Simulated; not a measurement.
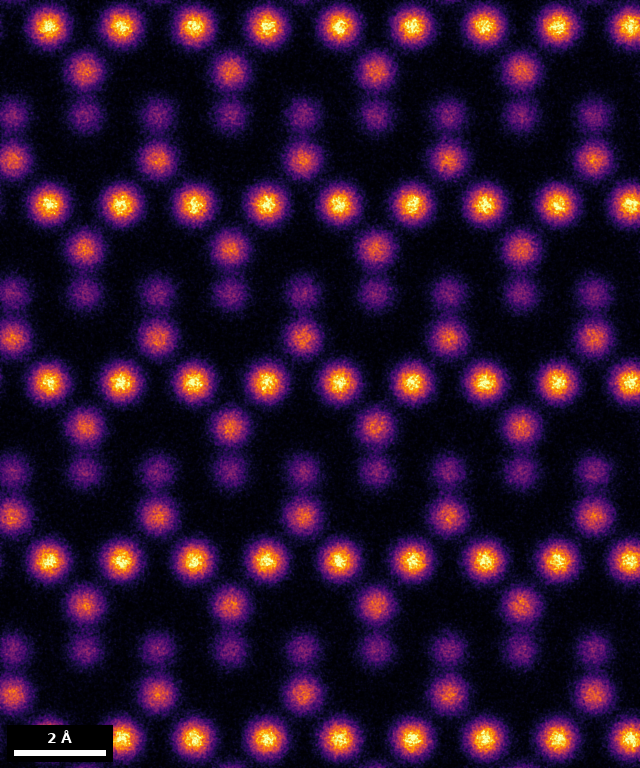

Dark-field STEM-like image of a crystal. Simulation: incoherent imaging, intensity Z^1.7 per atom, probe width 0.58 Å, thin sample. Shot noise was added.

### Give the net of the columns and its spacings.

The pattern repeats on a rectangular net of 3.2 × 3.9 Å.

### What is the plane group of the image?

p2mg: mirror lines in one direction, glide lines across them, twofold points on the glide lines.

### How many columns does the smallest repeating cell hold, and how many levels of brightness?

6 columns in the primitive cell of 12.4 Å², with 3 levels of brightness (about 100, 65, 30 % of the brightest, counted from the darkest point).

The crystal is Zr3Au (Pm-3n, No. 223) seen along [211]. Structure: the end point of a relaxation with DFT, PAW plane waves, r2scan.

The run behind this (8 atoms in its input) needed 2.3 min of wall time on 2 threads (processor not recorded). Command: `dft run input.yaml --threads 2 --pin off --max-ram 2560MiB --backend cpu --events-out ev --progress --plain --runs-dir out`. The program was a development build.
